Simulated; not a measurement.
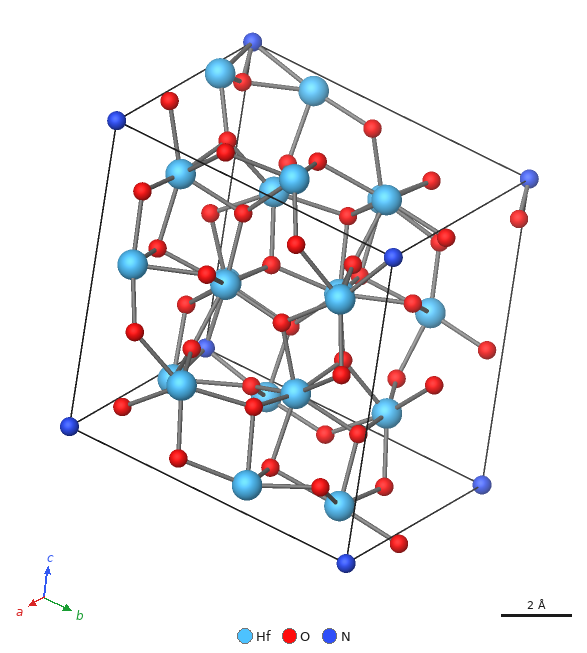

Shown here is a ball-and-stick view of the crystal, taken from a general direction. The parallelepiped is the simulation cell. Cell: a = 8.930 Å, b = 8.930 Å, c = 8.930 Å, α = 107.28°, β = 110.33°, γ = 110.82°.

Composition: Hf16NO32. The space group is P1: only translations remain. One cell contains 16 Hf, 1 N, 32 O, 49 atoms in all.

Provenance: a structure listed in the Materials Project, repeated into a supercell with a point defect put in. The atoms were relaxed in a fixed cell with DFT PBE, scalar-relativistic, plane waves, PAW.

Cost: the PBE relaxation behind this (49 atoms in its input) took 2.9 min on 4 threads of AMD EPYC 9B45 (Zen 5), with a peak memory of 3.9 GiB. The host was shared, and the program was a development build.
